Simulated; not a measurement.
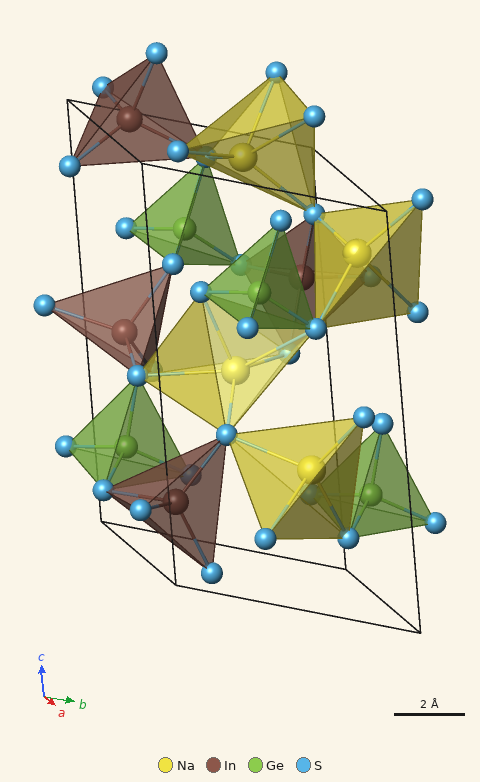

*The structure as given in the input (polyhedral view of the cell of the calculation, seen slightly off an axis; polyhedra are completed across the faces of the cell).*

## Field-gradient calculation, with input and output: Na₂In₂GeS₆ (charge +0.5) (part 1 of 2)

- system: Na₂In₂GeS₆ (22 atoms in the cell, total charge +0.5)
- method: DFT, PBE, plane waves, PAW, no spin polarisation

The structure derives from an entry of the Crystallography Open Database. Some settings of this run were made unusual or wrong on purpose.

What the program printed:
```
In: output.efg is read without spin–orbit coupling, which moves field gradients at and beside such atoms by some per cent and up to a factor of two; PAW files take it under magnetization.noncollinear and magnetization.spin_orbit
Engine: dft, aarch64-unknown-linux-gnu
Pseudopotentials: kind: paw
Pseudopotential: Na, paw, valence charge 9, recommended cutoff 420 eV (normal), Na.paw
Pseudopotential: In, paw, valence charge 13, recommended cutoff 420 eV (normal), In.paw
Pseudopotential: Ge, paw, valence charge 14, recommended cutoff 420 eV (normal), Ge.paw
Pseudopotential: S, paw, valence charge 6, recommended cutoff 420 eV (normal), S.paw
Functional definition: PBE
  parameter kappa = 0.804
  parameter beta = 0.06672455060314922
  exchange = pbe_x(kappa = kappa, mu = beta*pi^2/3)
  correlation = pbe_c(beta = beta)
Crystal: 22 atoms, lattice volume = 551.496 Å³
Basis set: ecut = 420 eV, 10789 PW (Γ), exchange–correlation on 100×100×180 points (8 copies of the dense FFT grid, shifted against one another)
Bands: 116, of which v1, the nominal top of the filled ones, is band 94 counted from 1 (93 counted from 0)
Symmetry: 2 space group operations
Space group: Cc (ITA 9), of the structure as read, at distance tolerance 8.2e-5 Å
k-points: 24 of 75 (time reversal used)
Non-local potential: Na, projectors of the file, l = 0: 3, l = 1: 2, l = 2: 1
Non-local potential: In, projectors of the file, l = 0: 2, l = 1: 2, l = 2: 2, l = 3: 2
Non-local potential: Ge, projectors of the file, l = 0: 2, l = 1: 2, l = 2: 3, l = 3: 1
Non-local potential: S, projectors of the file, l = 0: 2, l = 1: 2, l = 2: 2
PAW form: soft (Blöchl's): semilocal exchange-correlation on the pseudo side does not see the compensation charge
PAW one-centre angular grid: Na, 110 points (default); XC on 64 Gauss nodes
PAW one-centre angular grid: In, 590 points (default); XC on 64 Gauss nodes
PAW one-centre angular grid: Ge, 590 points (default); XC on 64 Gauss nodes
PAW one-centre angular grid: S, 110 points (default); XC on 64 Gauss nodes
Initial density: superposition of atomic densities (neutral atoms scaled as one to the charged cell's electrons: chi_scale 0, normalization atom), corrected by the library's trained network
Initial wavefunctions: pseudopotential atomic-orbital guess
Functional: x = pbe(κ = 0.804, μ = 0.2195149727645171), c = pbe(β = 0.06672455060314922)
SCF iter   1: F=—  HF=-47770.198050 eV  |F-HF|=—  |Δ(HF+E_count)|=         —  Δρ=6.27e-3  dr2=3.16e-1  ethr=1.77e-3  ⟨swp⟩=6.1  Hψ=11358  notcnv=0  defer=117
preconditioner: auto → LDOS  [metal: Δε(μ)=0.012 eV  Ē_g=12.268 eV  σ=0.020 eV  W_gap=0.14  n_scr=110 (ndim 8)  ℏωp=18.4 eV  f_vac=0.087  D(μ)=11.87/eV (n_scr^D=72)  β→1.0]
SCF iter   2: F=—  HF=-47770.167882 eV  |F-HF|=—  |Δ(HF+E_count)|=   3.02e-2  Δρ=5.09e-3  dr2=2.24e-1  ethr=1.69e-4  ⟨swp⟩=3.0  Hψ=5760  notcnv=0  defer=384
SCF iter   3: F=—  HF=-47770.088547 eV  |F-HF|=—  |Δ(HF+E_count)|=   7.93e-2  Δρ=1.19e-3  dr2=2.06e-2  ethr=1.19e-4  ⟨swp⟩=3.0  Hψ=4848  notcnv=0  defer=384
SCF iter   4: F=—  HF=-47770.085722 eV  |F-HF|=—  |Δ(HF+E_count)|=   2.82e-3  Δρ=6.78e-4  dr2=5.66e-3  ethr=1.10e-5  ⟨swp⟩=2.2  Hψ=4704  notcnv=0  defer=384
SCF iter   5: F=—  HF=-47770.084829 eV  |F-HF|=—  |Δ(HF+E_count)|=   8.93e-4  Δρ=3.09e-4  dr2=1.38e-3  ethr=3.02e-6  ⟨swp⟩=2.0  Hψ=3127  notcnv=0  defer=384
SCF iter   6: F=—  HF=-47770.084631 eV  |F-HF|=—  |Δ(HF+E_count)|=   1.99e-4  Δρ=1.64e-4  dr2=3.49e-4  ethr=7.36e-7  ⟨swp⟩=2.0  Hψ=3071  notcnv=0  defer=384
SCF iter   7: F=—  HF=-47770.084592 eV  |F-HF|=—  |Δ(HF+E_count)|=   3.88e-5  Δρ=1.07e-4  dr2=1.60e-4  ethr=1.86e-7  ⟨swp⟩=2.0  Hψ=4556  notcnv=0  defer=384
SCF iter   8: F=—  HF=-47770.084554 eV  |F-HF|=—  |Δ(HF+E_count)|=   3.78e-5  Δρ=4.43e-5  dr2=2.75e-5  ethr=8.52e-8  ⟨swp⟩=2.0  Hψ=4558  notcnv=0  defer=384
SCF iter   9: F=—  HF=-47770.084429 eV  |F-HF|=—  |Δ(HF+E_count)|=   1.25e-4  Δρ=2.29e-5  dr2=6.54e-6  ethr=1.47e-8  ⟨swp⟩=2.0  Hψ=4939  notcnv=0  defer=384
SCF iter  10: F=—  HF=-47770.084428 eV  |F-HF|=—  |Δ(HF+E_count)|=   9.25e-7  Δρ=1.40e-5  dr2=2.58e-6  ethr=3.49e-9  ⟨swp⟩=2.0  Hψ=4030  notcnv=0  defer=384
SCF iter  11: F=—  HF=-47770.084428 eV  |F-HF|=—  |Δ(HF+E_count)|=   4.15e-7  Δρ=7.31e-6  dr2=7.73e-7  ethr=1.38e-9  ⟨swp⟩=2.4  Hψ=3746  notcnv=0  defer=384
SCF iter  12: F=—  HF=-47770.084428 eV  |F-HF|=—  |Δ(HF+E_count)|=   1.35e-7  Δρ=3.03e-6  dr2=1.07e-7  ethr=4.12e-10  ⟨swp⟩=2.0  Hψ=2993  notcnv=0  defer=384
SCF iter  13: F=-47770.084428 eV  HF=-47770.084428 eV  |F-HF|=1.37e-8  |Δ(HF+E_count)|=   2.09e-8  Δρ=1.18e-6  dr2=1.71e-8  ethr=5.33e-11  ⟨swp⟩=11.8  Hψ=13688  notcnv=0
SCF 1 converged in 13 iterations: F = -47770.084428 eV  dr2 = 1.71e-8
  greatest PAW one-centre occupation: 0.999 electrons in one spin orbital (limit 2), on the Na atom at site 1 (counted from 0), in its partial waves of l = 0
```

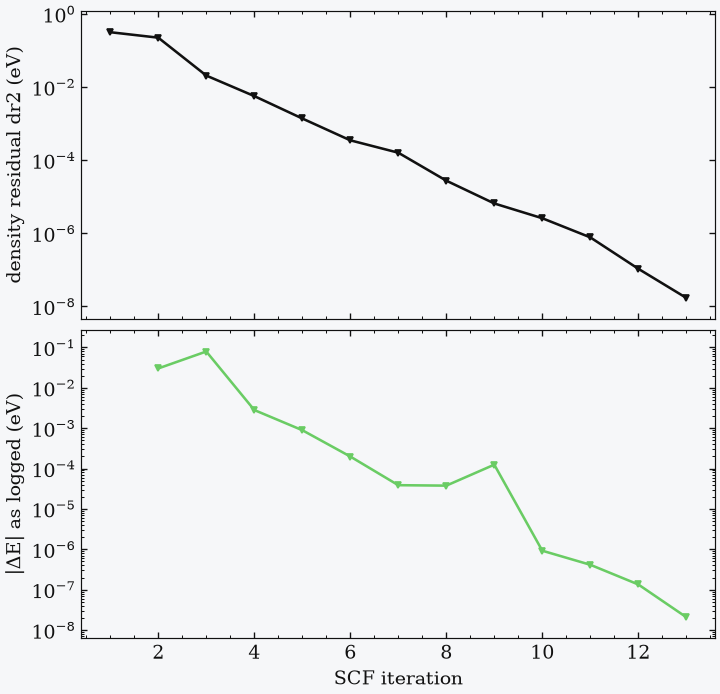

*Convergence of the self-consistent field: density residual dr2 and size of the energy change against the SCF iteration.*

The residual falls at every step.

```
SCF converged after 13 iterations
Free energy (F): -47770.084428 eV
Harris-Foulkes:  -47770.084428 eV  (|F-HF|=1.37e-8)
Internal energy: -47770.066171 eV  (E = F + TS)
E sigma→0 (E₀):  -47770.075299 eV
Entropy (-TS):   -0.018257 eV (-0.830 meV/atom)
Fermi energy:    3.638200 eV
--- Per-component energies (eV) ---
  E_band       = -1677.220486
  E_kinetic    = 2961.246339
  E_local      = -19411.470964  (includes V_loc(G=0)·N_el)
  E_nonlocal   = 3119.885756
  E_hartree    = 7751.548660
  E_xc         = -2328.512536
  E_vxc        = -1769.637985  (∫ρ·V_xc dr)
  E_paw        = -28930.230906  (= ΣΔE_a)
  E_vpaw       = -2080.340089  (= ΣTr[D̂ρ^β])
  E_aug_tail   = 0.000616  (compensation charges beyond the density's cutoff)
  E_ewald      = -10932.533134
  E_smearing   = -0.018257  (= −TS)
  E_closure    = -0.000000  (closes the sum)
  E_deformation_potential = 5.439601  (in the stress; not in F)
  Σ components = -47770.084428   (vs F -47770.084428, Δ=0.00e0)
--- Forces (eV/Å), atoms counted from 1 ---
  atom   1  Na     0.01446027     0.03663525    -0.00699508
  atom   2  Na     0.01446027    -0.03663525    -0.00699508
  atom   3  Na     0.01820725    -0.01222239     0.00412338
  atom   4  Na     0.01820725     0.01222239     0.00412338
  atom   5  In    -0.06545034     0.08466291     0.00189729
  atom   6  In    -0.06545034    -0.08466291     0.00189729
  atom   7  In    -0.01395667    -0.06695953     0.00413172
  atom   8  In    -0.01395667     0.06695953     0.00413172
  atom   9  Ge     0.12325764     0.03300835    -0.06148494
  atom  10  Ge     0.12325764    -0.03300835    -0.06148494
  atom  11  S     -0.11748105     0.31256205    -0.23383544
  atom  12  S     -0.11748105    -0.31256205    -0.23383544
  atom  13  S      0.05419649     0.31762047     0.11997166
  atom  14  S      0.05419649    -0.31762047     0.11997166
  atom  15  S     -0.32132358     0.32997353    -0.07549221
  atom  16  S     -0.32132358    -0.32997353    -0.07549221
  atom  17  S      0.25822194     0.32075157     0.13388772
  atom  18  S      0.25822194    -0.32075157     0.13388772
  atom  19  S     -0.15684796    -0.24153221    -0.19873432
  atom  20  S     -0.15684796     0.24153221    -0.19873432
  atom  21  S      0.20671546     0.23874140     0.31255121
  atom  22  S      0.20671546    -0.23874140     0.31255121
  max |Σ_I F_I| component: 4.20e-5 eV/Å
--- Stress (GPa, compression-positive) ---
        2.963772       0.000000      -0.089008
        0.000000       2.967370      -0.000000
       -0.089008      -0.000000       2.945163
  P = ⅓ Tr σ = 2.9588 GPa (29.588 kbar)
--- PAW observables at the nuclei: V_zz in 10²¹ V/m², potentials from the cell's mean, atoms counted from 1 ---
  atom   1  Na V_zz =    +0.996704   η = 0.0457   by run symmetry: allowed   C_q = +2.5064 MHz
            electrostatic potential = -977.531982 V   contact ρ = 5904.677068 e/Å³
  atom   2  Na V_zz =    +0.996704   η = 0.0457   by run symmetry: allowed   C_q = +2.5064 MHz
            electrostatic potential = -977.531982 V   contact ρ = 5904.677068 e/Å³
  atom   3  Na V_zz =    -0.887289   η = 0.4355   by run symmetry: allowed   C_q = -2.2313 MHz
            electrostatic potential = -977.484097 V   contact ρ = 5904.525352 e/Å³
  atom   4  Na V_zz =    -0.887289   η = 0.4355   by run symmetry: allowed   C_q = -2.2313 MHz
            electrostatic potential = -977.484097 V   contact ρ = 5904.525352 e/Å³
  atom   5  In V_zz =    -6.292756   η = 0.9777   by run symmetry: allowed   C_q = -117.4661 MHz
            electrostatic potential = -7933.012138 V   contact ρ = 1132982.161020 e/Å³
  atom   6  In V_zz =    -6.292756   η = 0.9777   by run symmetry: allowed   C_q = -117.4661 MHz
            electrostatic potential = -7933.012138 V   contact ρ = 1132982.161020 e/Å³
  atom   7  In V_zz =    +6.444915   η = 0.1699   by run symmetry: allowed   C_q = +120.3064 MHz
            electrostatic potential = -7933.035871 V   contact ρ = 1132982.673047 e/Å³
  atom   8  In V_zz =    +6.444915   η = 0.1699   by run symmetry: allowed   C_q = +120.3064 MHz
            electrostatic potential = -7933.035871 V   contact ρ = 1132982.673047 e/Å³
  atom   9  Ge V_zz =    -1.525048   η = 0.7738   by run symmetry: allowed   C_q = +7.2276 MHz
            electrostatic potential = -4317.029858 V   contact ρ = 210237.888442 e/Å³
  atom  10  Ge V_zz =    -1.525048   η = 0.7738   by run symmetry: allowed   C_q = +7.2276 MHz
            electrostatic potential = -4317.029858 V   contact ρ = 210237.888442 e/Å³
  atom  11  S  V_zz =   -11.982135   η = 0.5002   by run symmetry: allowed   C_q = +20.1070 MHz
            electrostatic potential = -1631.361008 V   contact ρ = 19766.846114 e/Å³
  atom  12  S  V_zz =   -11.982135   η = 0.5002   by run symmetry: allowed   C_q = +20.1070 MHz
            electrostatic potential = -1631.361008 V   contact ρ = 19766.846114 e/Å³
  atom  13  S  V_zz =   -10.992274   η = 0.7365   by run symmetry: allowed   C_q = +18.4460 MHz
            electrostatic potential = -1631.308331 V   contact ρ = 19767.210384 e/Å³
  atom  14  S  V_zz =   -10.992274   η = 0.7365   by run symmetry: allowed   C_q = +18.4460 MHz
            electrostatic potential = -1631.308331 V   contact ρ = 19767.210384 e/Å³
  atom  15  S  V_zz =   +11.880655   η = 0.8573   by run symmetry: allowed   C_q = -19.9367 MHz
            electrostatic potential = -1631.061907 V   contact ρ = 19769.305018 e/Å³
  atom  16  S  V_zz =   +11.880655   η = 0.8573   by run symmetry: allowed   C_q = -19.9367 MHz
            electrostatic potential = -1631.061907 V   contact ρ = 19769.305018 e/Å³
  atom  17  S  V_zz =   -12.276874   η = 0.9037   by run symmetry: allowed   C_q = +20.6016 MHz
            electrostatic potential = -1631.088356 V   contact ρ = 19769.415734 e/Å³
  atom  18  S  V_zz =   -12.276874   η = 0.9037   by run symmetry: allowed   C_q = +20.6016 MHz
            electrostatic potential = -1631.088356 V   contact ρ = 19769.415734 e/Å³
  atom  19  S  V_zz =   -13.288925   η = 0.8486   by run symmetry: allowed   C_q = +22.2999 MHz
            electrostatic potential = -1631.105279 V   contact ρ = 19768.567035 e/Å³
  atom  20  S  V_zz =   -13.288925   η = 0.8486   by run symmetry: allowed   C_q = +22.2999 MHz
            electrostatic potential = -1631.105279 V   contact ρ = 19768.567035 e/Å³
  atom  21  S  V_zz =   -12.631106   η = 0.8201   by run symmetry: allowed   C_q = +21.1961 MHz
            electrostatic potential = -1631.086379 V   contact ρ = 19769.411028 e/Å³
  atom  22  S  V_zz =   -12.631106   η = 0.8201   by run symmetry: allowed   C_q = +21.1961 MHz
            electrostatic potential = -1631.086379 V   contact ρ = 19769.411028 e/Å³
--- Band table (eV; the first three rows and the last of 24) ---
```

Cost: the run behind this (22 atoms in its input) needed 6.2 min (wall time) on one thread of Arm Neoverse V1. The command was `dft run input.yaml --threads 1 --pin off --max-ram 3072MiB --backend cpu --events-out ev --progress --plain --runs-dir out`. The host was shared, and the program was a development build.
